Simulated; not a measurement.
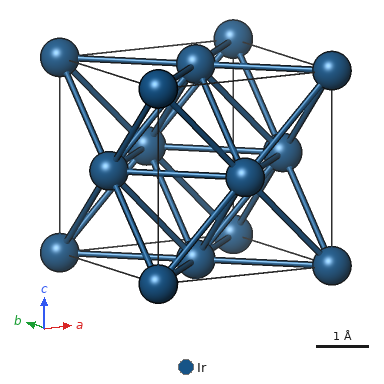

We look at a ball-and-stick model of the crystal from a general direction. The drawn cell (a repeat of the simulation cell) is drawn as a box. Cell: a = 3.905 Å, b = 3.905 Å, c = 3.844 Å, α = 90.00°, β = 90.00°, γ = 88.73°.

The element is iridium. Strictly the space group is Immm (No. 71, within 0.01 Å). It is a distorted form of a face-centred cubic structure, space group Fm-3m (No. 225) within 0.25 Å: face-centred cubic (Cu type). The cell holds four atoms. Each Ir atom is coordinated by twelve Ir in a cuboctahedral arrangement at about 2.7 to 2.8 Å. The bonds build a three-dimensional framework.

Origin of the cell: a structure listed in the Materials Project. It was relaxed with DFT PBE, scalar-relativistic, plane waves, PAW under a constraint or pressure on the cell, so some stress remains.

A run of the PBE cell relaxation behind this (2 atoms in its input) took 1.7 min of wall time on one thread of Arm Neoverse V2, with a peak memory of 0.66 GiB. The host was shared, so the time is rough. The program was a development build.
